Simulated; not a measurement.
System: Al₂O₃, space group R3m (No. 160).

The given structure:
```
CELL_PARAMETERS angstrom
1.49411 0.86262 5.71797
-1.49411 0.86262 5.71797
0.00000 -1.72524 5.71797
ATOMIC_POSITIONS crystal
Al 0.80702 0.80702 0.80702
Al 0.30666 0.30666 0.30666
O 0.97186 0.97186 0.97186
O 0.41789 0.41789 0.41789
O 0.19357 0.19357 0.19357
```

How it was computed, with an electronic-structure code: biaxial strain in the xy plane and strain along z of a crystal, fractional coordinates fixed, by plane-wave density functional theory with PAW datasets, free energies less that of the undisturbed cell. Level: LDA, no spin polarisation.

- wave cutoff: 420 eV
- k mesh: 12×12×12
- occupations: Gaussian
- smearing width: 0.05 eV
- k shift: (0, 0, 0) (mesh steps)
- start: relaxed

Describe the result: the map of the energy change over strain zz and strain xx = yy. The grid: strain zz −0.08, −0.04, 0, 0.04, 0.08 ; strain xx = yy −0.08, −0.04, 0, 0.04, 0.08.

At the origin the energy is lower than all eight neighbouring grid points, so a minimum lies at or close to the given structure. The energy change is least, 0 meV/atom, at strain zz of 0 and strain xx = yy of 0, and largest, 484 meV/atom, at strain zz of −0.08 and strain xx = yy of −0.08. Near the origin the softest direction lies along strain zz, turned by about 13° so that strain xx = yy takes the opposite sign; the curvature across the valley is 3.5 times that along it.

Energy change (meV/atom); rows strain xx = yy, columns strain zz:
```json
{"": "-0.08", "-0.08": "484", "-0.04": "357", "0": "292", "0.04": "274", "0.08": "296"}
{"": "-0.04", "-0.08": "203", "-0.04": "107", "0": "65", "0.04": "66", "0.08": "101"}
{"": "0", "-0.08": "90", "-0.04": "21", "0": "0", "0.04": "17", "0.08": "65"}
{"": "0.04", "-0.08": "97", "-0.04": "52", "0": "51", "0.04": "84", "0.08": "143"}
{"": "0.08", "-0.08": "188", "-0.04": "166", "0": "184", "0.04": "231", "0.08": "300"}
```

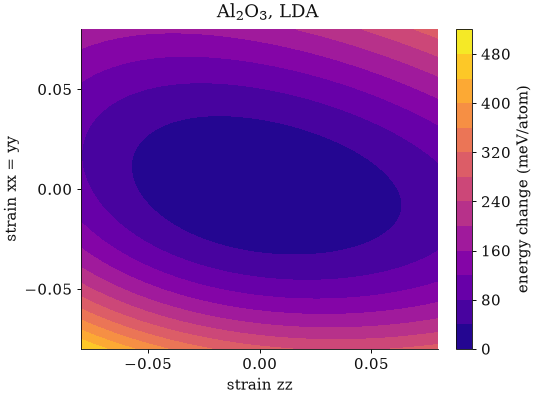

Time and hardware: 25 of the runs behind this (LDA single point; inputs of 5 atoms) needed 2.4 to 21 s of wall time each (median 3.8 s), on 2 threads of Intel Xeon at 2.5 GHz (Skylake/Cascade Lake) or virtual AMD Turin (Zen 5). Launch command: `dft run input.yaml --threads 2 --pin off --max-ram 5120MiB --backend cpu --events-out ev --progress --plain --runs-dir out`. The hosts were shared, so the times are rough. The program was a development build.
